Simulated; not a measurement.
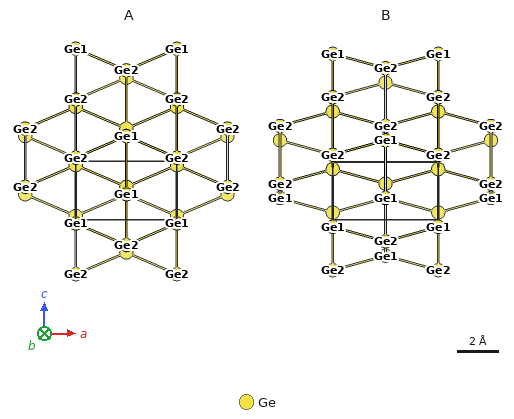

Two geometries of crystalline Ge (set up in Imma), drawn at one scale. One is the start of a relaxation, the other its converged end. A ball-and-stick model of the conventional cell (2 times the calculation's cell), repeated 1 × 1 × 2 with one cell outlined, seen along the b axis. Lengths and directions refer to the drawn axes.

Computed with an electronic-structure code, DFT PBE, scalar-relativistic, plane waves, PAW. (plane-wave cutoff 420 eV; k-point mesh 16 × 16 × 16; occupations gaussian; smearing width 0.1 eV; no spin polarisation; cell and atoms relaxed; force threshold 0.005 eV/Å; at most 80 steps)

### Which geometry has the lower energy?

Structure B is the relaxed one. The largest moves relative to the cell, 0.17 Å, are those of Ge1 and Ge2. Ge1 goes along −c. The drawn cell changes as follows: a 4.992 → 5.204 Å (+4.2 %), b 5.302 → 5.208 Å (−1.8 %), c 2.874 → 2.847 Å (−0.9 %); the volume changes by +1.4 %. Near-neighbour distances that change, for instance: Ge1–Ge1 2.874 → 2.847 Å, Ge1–Ge2 2.676 → 2.699 Å, Ge1–Ge2 (another image) 2.715 → 2.698 Å. Bond angles that change, for instance: Ge2–Ge1–Ge2 133.6° → 149.3°, Ge2–Ge1–Ge2 164.2° → 149.5°, Ge1–Ge1–Ge2 113.2° → 105.4°. The space group (tolerance 0.01 Å) goes from Imma (No. 74) to I4_1/amd (No. 141). The energy falls by 10.1 meV per atom in 5 accepted moves (7 points after the start). Largest force component: 0.043 eV/Å at the start, 0.00019 eV/Å at the end. The pressure goes from 1.14 to 0.01 GPa. The line search rejected the trial step at point 3 of the run, counted from 0. The SCF was repeated once at an unchanged geometry on a basis and grid sized afresh for the cell, which shifted the energy by 0.1 meV per atom at most.
